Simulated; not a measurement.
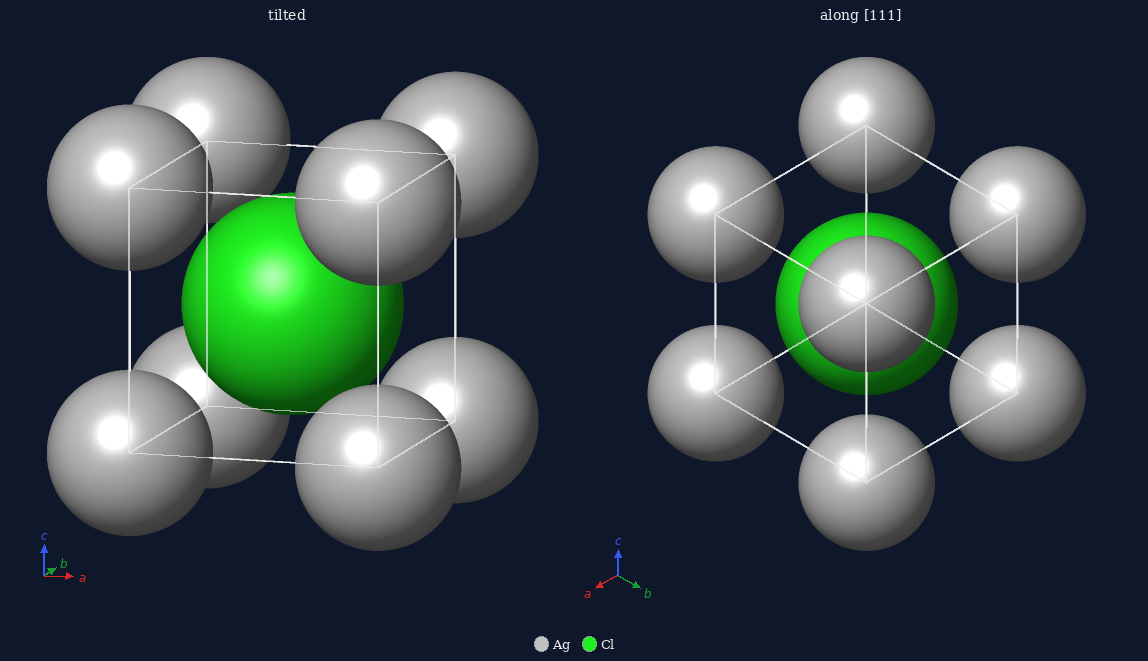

Shown here is a space-filling view of the crystal, taken slightly off an axis and along [111]. One conventional unit cell is framed, with atoms on its boundary repeated.

In words:

The material is AgCl. Space group: P4/mmm (No. 123). Lattice: primitive tetragonal. Cell content 1 Ag, 1 Cl; Z = 1. Ag bonds to eight Cl in a cubic arrangement. Each Cl has eight Ag in a cubic arrangement.

The cell started as a structure listed in the Materials Project. The cell was then strained or its atoms displaced on purpose. The program was used for an electronic-structure calculation on it.

At this level of theory the cell isn't at rest (stretched, at -9 GPa), so its distances can differ from those at equilibrium, the more so the softer the solid.

Cost: the LDA single point behind this (2 atoms in its input) needed 2.5 s (wall time) on one thread (processor not recorded). The program was a development build.
